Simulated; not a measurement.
**AlCu: a changed input and its effect**

System: AlCu (P1, 4 atoms in the cell).
Method of run A: DFT PBE, scalar-relativistic, plane waves, PAW, no spin polarisation.

The structure derives from a Materials Project entry. Text and figures count atoms from 1; the logs count them from 0 in places.

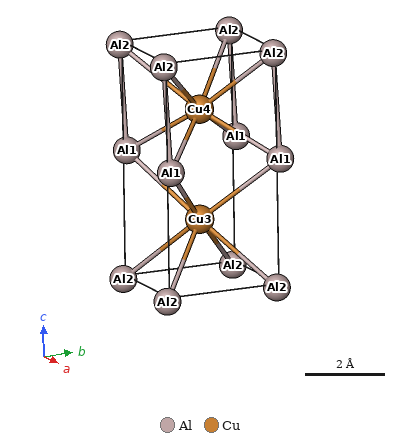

Figure 1. The structure as given in the input (ball-and-stick view of the cell of the calculation, seen slightly off an axis; atoms are numbered from 1 in the order of the input).

### Input file, run A
```yaml
crystal:
  lattice:
    - [2.8902445838, -0.010559886, -0.0585152068]
    - [-0.010559886, 3.0214001172, 0.0534151936]
    - [-0.1170304135, 0.1068303873, 6.04315691]
  atoms:
    - { symbol: Al, position: [-0.0350846927, 0.0452439308, 0.5267825405] }
    - { symbol: Al, position: [-0.0167729574, -0.0117565848, -0.0170003082] }
    - { symbol: Cu, position: [0.5514840799, 0.4667630591, 0.2638730778] }
    - { symbol: Cu, position: [0.5003735701, 0.4997495949, 0.7263446899] }
basis:
  ecutwfc: 420
kpoints:
  mp_grid: { grid: [12, 12, 6] }
hamiltonian:
  xc: pbe
scf:
  occupations: { method: gaussian, width: 0.15 }
output:
  forces: true
  stress: true
  eigenvalues: true
```

Launched with:
```bash
dft run input.yaml --threads 1 --pin off --max-ram 2560MiB --backend cpu --events-out ev --progress --plain --runs-dir out
```

Hardware: 1 thread of Intel Xeon @ 2.50GHz (Skylake/Cascade Lake), 32 GiB of memory available, shared host.

### Output, shortened to warnings, some set-up lines, iterations and results (run A)
```
Basis set: ecut = 420 eV, 1005 PW (Γ), exchange–correlation on 40×48×90 points (8 copies of the dense FFT grid, shifted against one another)
Symmetry: 1 space group operations
k-points: 436 of 864 (time reversal used)
Initial density: superposition of atomic densities (neutral atoms: chi_scale 0, normalization atom), corrected by the library's trained network
[...]
SCF iter   1: F=—  HF=-14325.458615 eV  |F-HF|=—  |Δ(HF+E_count)|=         —  Δρ=4.66e-3  dr2=1.29e-2  ethr=1.77e-3  ⟨swp⟩=5.3  Hψ=49700  notcnv=0
SCF iter   2: F=—  HF=-14325.457436 eV  |F-HF|=—  |Δ(HF+E_count)|=   1.18e-3  Δρ=1.45e-3  dr2=3.18e-3  ethr=2.94e-5  ⟨swp⟩=1.4  Hψ=16233  notcnv=0
SCF iter   3: F=—  HF=-14325.456996 eV  |F-HF|=—  |Δ(HF+E_count)|=   4.40e-4  Δρ=1.19e-3  dr2=1.57e-3  ethr=7.22e-6  ⟨swp⟩=1.6  Hψ=13711  notcnv=0
SCF iter   4: F=—  HF=-14325.456772 eV  |F-HF|=—  |Δ(HF+E_count)|=   2.25e-4  Δρ=2.91e-4  dr2=1.11e-4  ethr=3.56e-6  ⟨swp⟩=1.8  Hψ=12093  notcnv=0
SCF iter   5: F=—  HF=-14325.456754 eV  |F-HF|=—  |Δ(HF+E_count)|=   1.71e-5  Δρ=9.04e-5  dr2=4.09e-6  ethr=2.51e-7  ⟨swp⟩=2.4  Hψ=16976  notcnv=0
SCF iter   6: F=—  HF=-14325.456728 eV  |F-HF|=—  |Δ(HF+E_count)|=   2.64e-5  Δρ=8.20e-5  dr2=2.10e-6  ethr=9.29e-9  ⟨swp⟩=2.0  Hψ=20681  notcnv=0
SCF iter   7: F=—  HF=-14325.456728 eV  |F-HF|=—  |Δ(HF+E_count)|=   1.83e-9  Δρ=1.99e-5  dr2=1.91e-7  ethr=4.76e-9  ⟨swp⟩=2.1  Hψ=16857  notcnv=0
SCF iter   8: F=-14325.456728 eV  HF=-14325.456728 eV  |F-HF|=1.66e-8  |Δ(HF+E_count)|=   1.46e-8  Δρ=6.25e-6  dr2=2.15e-8  ethr=2.27e-10  ⟨swp⟩=5.8  Hψ=44429  notcnv=0
SCF 1 converged in 8 iterations: F = -14325.456728 eV  dr2 = 2.15e-8
SCF converged after 8 iterations
Free energy (F): -14325.456728 eV
Harris-Foulkes:  -14325.456728 eV  (|F-HF|=1.66e-8)
Internal energy: -14325.442831 eV  (E = F + TS)
E sigma→0 (E₀):  -14325.449779 eV
Entropy (-TS):   -0.013897 eV (-3.474 meV/atom)
Fermi energy:    13.308308 eV
--- Per-component energies (eV) ---
  E_band       = -855.652740
  E_kinetic    = 650.073070
  E_local      = -10450.131638  (includes V_loc(G=0)·N_el)
  E_nonlocal   = 794.134262
  E_hartree    = 4672.845997
  E_xc         = -261.487868
  E_vxc        = -292.967179  (∫ρ·V_xc dr)
  E_paw        = -4255.847354  (= ΣΔE_a)
  E_vpaw       = -902.463686  (= ΣTr[D̂ρ^β])
  E_aug_tail   = 0.000566  (compensation charges beyond the density's cutoff)
  E_ewald      = -5475.029864
  E_smearing   = -0.013897  (= −TS)
  E_closure    = -0.000000  (closes the sum)
  Σ components = -14325.456728   (vs F -14325.456728, Δ=0.00e0)
--- Forces (eV/Å), atoms counted from 1 ---
  atom   1  Al     0.86946255    -1.13888104    -1.24837041
  atom   2  Al     0.34648865    -0.00714885     1.02559194
  atom   3  Cu    -0.80739704     0.64452489    -0.87785128
  atom   4  Cu    -0.40855720     0.50151148     1.10063623
  max |Σ_I F_I| component: 6.48e-6 eV/Å
--- Stress (GPa, compression-positive) ---
        7.226909      -1.779338       2.630167
       -1.779338       6.519176      -0.289664
        2.630167      -0.289664       7.895480
  P = ⅓ Tr σ = 7.2139 GPa (72.139 kbar)
```

The input of run B differs as follows (lines with − go, lines with + come):
```diff
-  mp_grid: { grid: [12, 12, 6] }
+  mp_grid: { grid: [10, 10, 5] }
+  algorithm: density_mixing
+  mixing: { algorithm: anderson, beta: 0.5, ndim: 2 }
```

Predict how the results change.

The free energy of run B is 4.4 meV per atom higher, which comes mainly from the change of mesh; a solver setting shouldn't move a converged energy. The pressure goes from 7.21 to 7.46 GPa. The SCF takes 18 iterations against 8. The irreducible k-points go from 436 to 252.

### Output, shortened to warnings, some set-up lines, iterations and results (run B)
```
Basis set: ecut = 420 eV, 1005 PW (Γ), exchange–correlation on 40×48×90 points (8 copies of the dense FFT grid, shifted against one another)
Symmetry: 1 space group operations
k-points: 252 of 500 (time reversal used)
Initial density: superposition of atomic densities (neutral atoms: chi_scale 0, normalization atom), corrected by the library's trained network
[...]
SCF iter   1: F=—  HF=-14325.441186 eV  |F-HF|=—  |Δ(HF+E_count)|=         —  Δρ=4.53e-3  dr2=1.31e-2  ethr=1.77e-3  ⟨swp⟩=5.4  Hψ=28848  notcnv=0
SCF iter   2: F=—  HF=-14325.440604 eV  |F-HF|=—  |Δ(HF+E_count)|=   5.82e-4  Δρ=3.15e-3  dr2=3.70e-3  ethr=2.98e-5  ⟨swp⟩=2.0  Hψ=11196  notcnv=0  κ⁻¹=1.0e0(r=1)
SCF iter   3: F=—  HF=-14325.440023 eV  |F-HF|=—  |Δ(HF+E_count)|=   5.81e-4  Δρ=2.66e-3  dr2=4.83e-3  ethr=8.41e-6  ⟨swp⟩=2.0  Hψ=12225  notcnv=0  κ⁻¹=1.0e0(r=1)
SCF iter   4: F=—  HF=-14325.439598 eV  |F-HF|=—  |Δ(HF+E_count)|=   4.25e-4  Δρ=1.34e-3  dr2=1.83e-3  ethr=8.41e-6  ⟨swp⟩=1.0  Hψ=6680  notcnv=0  κ⁻¹=1.0e0(r=1)
SCF iter   5: F=—  HF=-14325.439427 eV  |F-HF|=—  |Δ(HF+E_count)|=   1.71e-4  Δρ=8.17e-4  dr2=7.10e-4  ethr=4.16e-6  ⟨swp⟩=1.1  Hψ=6696  notcnv=0  κ⁻¹=1.0e0(r=1)
[... 9 lines ...]
SCF iter  15: F=—  HF=-14325.439291 eV  |F-HF|=—  |Δ(HF+E_count)|=   5.50e-8  Δρ=1.90e-5  dr2=4.92e-7  ethr=1.46e-9  ⟨swp⟩=1.0  Hψ=6679  notcnv=0  κ⁻¹=1.0e0(r=1)
SCF iter  16: F=—  HF=-14325.439291 eV  |F-HF|=—  |Δ(HF+E_count)|=   1.77e-8  Δρ=2.74e-5  dr2=2.58e-7  ethr=1.12e-9  ⟨swp⟩=2.0  Hψ=9024  notcnv=0  κ⁻¹=1.0e0(r=1)
SCF iter  17: F=—  HF=-14325.439291 eV  |F-HF|=—  |Δ(HF+E_count)|=   3.82e-8  Δρ=1.32e-5  dr2=1.90e-7  ethr=5.87e-10  ⟨swp⟩=2.0  Hψ=10886  notcnv=0  κ⁻¹=1.0e0(r=1)
SCF iter  18: F=-14325.439291 eV  HF=-14325.439291 eV  |F-HF|=6.72e-8  |Δ(HF+E_count)|=   1.84e-8  Δρ=5.72e-6  dr2=7.19e-8  ethr=2.27e-10  ⟨swp⟩=4.1  Hψ=23266  notcnv=0
SCF 1 converged in 18 iterations: F = -14325.439291 eV  dr2 = 7.19e-8
SCF converged after 18 iterations
Stability not checked: this state was not tested for a lower state beside it, because the mixer in use, unlike msr1, does not test its closes by its own steps (another_mixer; see scf.mixing.algorithm and scf.lower_state_search)
Free energy (F): -14325.439291 eV
Harris-Foulkes:  -14325.439291 eV  (|F-HF|=6.72e-8)
Internal energy: -14325.421776 eV  (E = F + TS)
E sigma→0 (E₀):  -14325.430534 eV
Entropy (-TS):   -0.017515 eV (-4.379 meV/atom)
Fermi energy:    13.377561 eV
--- Per-component energies (eV) ---
  E_band       = -855.550652
  E_kinetic    = 650.096343
  E_local      = -10450.278370  (includes V_loc(G=0)·N_el)
  E_nonlocal   = 794.193358
  E_hartree    = 4672.942914
  E_xc         = -261.497087
  E_vxc        = -292.974975  (∫ρ·V_xc dr)
  E_paw        = -4255.849634  (= ΣΔE_a)
  E_vpaw       = -902.468166  (= ΣTr[D̂ρ^β])
  E_aug_tail   = 0.000566  (compensation charges beyond the density's cutoff)
  E_ewald      = -5475.029864
  E_smearing   = -0.017515  (= −TS)
  E_closure    = -0.000000  (closes the sum)
  Σ components = -14325.439291   (vs F -14325.439291, Δ=0.00e0)
--- Forces (eV/Å), atoms counted from 1 ---
  atom   1  Al     0.86372875    -1.13513451    -1.24091805
  atom   2  Al     0.34500562    -0.01182875     1.03373873
  atom   3  Cu    -0.80209819     0.64754866    -0.86680559
  atom   4  Cu    -0.40663334     0.49941174     1.07396146
  max |Σ_I F_I| component: 2.35e-5 eV/Å
--- Stress (GPa, compression-positive) ---
        5.446124      -1.615706       2.498236
       -1.615706       8.596708      -0.260198
        2.498236      -0.260199       8.329283
  P = ⅓ Tr σ = 7.4574 GPa (74.574 kbar)
```

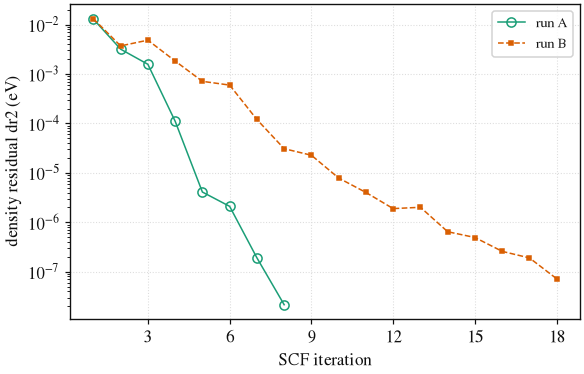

Figure 2. Convergence of the two runs: density residual dr2 against the SCF iteration. Run A takes 8 iterations in all, and run B takes 18.

### The two runs side by side

| quantity | run A | run B |
| --- | --- | --- |
| outcome | converged | converged |
| free energy per atom (eV) | −3581.3642 | −3581.3598 |
| energy per atom, smearing taken to zero (eV) | −3581.3624 | −3581.3576 |
| gap on the mesh (eV) | 0.00 | 0.00 |
| pressure (GPa) | 7.21 | 7.46 |
| largest force (eV/Å) | 1.900 | 1.891 |
| SCF iterations | 8 | 18 |
| irreducible k-points | 436 | 252 |
| plane waves at Γ | 1005 | 1005 |
| wall time (shared host) | 43 s | 44 s |

For run A: The cell is under a pressure of 7.2 GPa at this level, so it is not at its volume of zero pressure. For run B: These settings are looser than, or depart from, a standard set-up, so the numbers are not reference values for this system.
